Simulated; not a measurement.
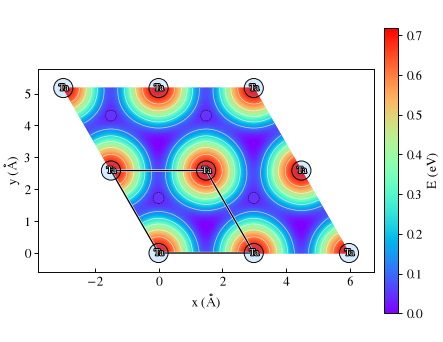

Energy landscape of Si on a Ta(111) slab cut from the Fm-3m phase, its upper half relaxed before the scan (3 atoms of substrate and one adsorbate in a 1 × 1 cell). Si is moved over the surface cell; relaxed at each place: the height of the adsorbate's atoms; substrate rigid; the origin of the map has the adsorbate above Ta3. Places are given modulo a cell vector. The map is drawn in real space over the plane of the surface. The grid has 6 × 6 points; 10 points were computed and 26 follow by symmetry. All energies are given in eV relative to the lowest grid point. With one adsorbate in each 1 × 1 cell, its nearest image is 3.0 Å away, so neighbouring adsorbates interact. All numbers below come from an electronic-structure code, DFT PBE, scalar-relativistic, plane waves, PAW. Settings: cutoff 420 eV, k-mesh 9×9×1, gaussian smearing 0.1 eV, no spin polarisation.

The picture shows a smooth colour map with a few white contour lines, labelled circles for the atoms of the top layer and small ones for the second layer, the outline of one cell of the 2 × 2 shown. Between grid points the surface is interpolated. 

What does the map say about the system?

Answer. The lowest grid point is at a threefold hollow over a third-layer Ta atom, (4/6, 2/6) of the cell vectors. A higher local minimum lies near a threefold hollow over a second-layer Ta atom, (2/6, 4/6) of the cell vectors (0.028 eV above the lowest at that grid point). The highest grid point, the top site over a surface Ta atom, (0/6, 0/6) of the cell vectors, lies 0.72 eV above the lowest. On the interpolated surface the easiest way out of the lowest well to the well at a threefold hollow over a second-layer Ta atom, (2/6, 4/6) of the cell vectors passes a barrier of about 0.071 eV. At the lowest point the adsorbate has 3 Ta at 2.79 Å as nearest neighbours, at the highest 1 Ta at 2.57 Å. Its relaxed height above the top atom is 2.19 Å at the lowest and 2.57 Å at the highest point.

Grid values (eV):

```
second ↓, first →   0/6   1/6   2/6   3/6   4/6   5/6
              5/6  0.60  0.39  0.11  0.11  0.39  0.60
              4/6  0.29  0.11  0.03  0.11  0.29  0.38
              3/6  0.07  0.11  0.11  0.07  0.09  0.09
              2/6  0.29  0.39  0.29  0.09  0.00  0.09
              1/6  0.60  0.60  0.38  0.09  0.09  0.38
              0/6  0.72  0.60  0.29  0.07  0.29  0.60
```

The input of one point:

```yaml
crystal:
  lattice:
    - [2.9861803524, 0.0, 0.0]
    - [-1.4930901762, 2.5861080454, 0.0]
    - [0.0, 0.0, 20.3075821371]
  atoms:
    - { symbol: Ta, position: [0.6666666667, 0.3333333333, 0.1969707655] }
    - { symbol: Ta, position: [0.3333333333, 0.6666666667, 0.3153261451] }
    - { symbol: Ta, position: [0.0, 0.0, 0.433709049] }
    - { symbol: Si, position: [0.6666666667, 0.3333333333, 0.5288018361] }
basis:
  ecutwfc: 420
kpoints:
  mp_grid: { grid: [9, 9, 1] }
hamiltonian:
  xc: pbe
  pseudopotentials: { kind: paw, paw: { folder: soft_1 } }
scf:
  occupations: { method: gaussian, width: 0.1 }
output:
  forces: true
  eigenvalues: true
relax:
  adjacent_minimum: "off"
  f_tol: 0.025
  max_steps: 16
  constraints: [{ sites: [0, 1, 2] }, { sites: [3], fix: xy }]
efield:
  axis: 3
  dipole_correction: true
  ramp_width: 0.04
```

Each point was launched as `dft run input.yaml --threads 1 --pin off --max-ram 3072MiB --backend cpu --events-out ev --progress --plain --runs-dir out`. The whole map (10 points run) took 4.8 min on 1 thread of Intel(R) Xeon(R) Platinum 8259CL CPU @ 2.50GHz (Skylake/Cascade Lake), on a shared host.
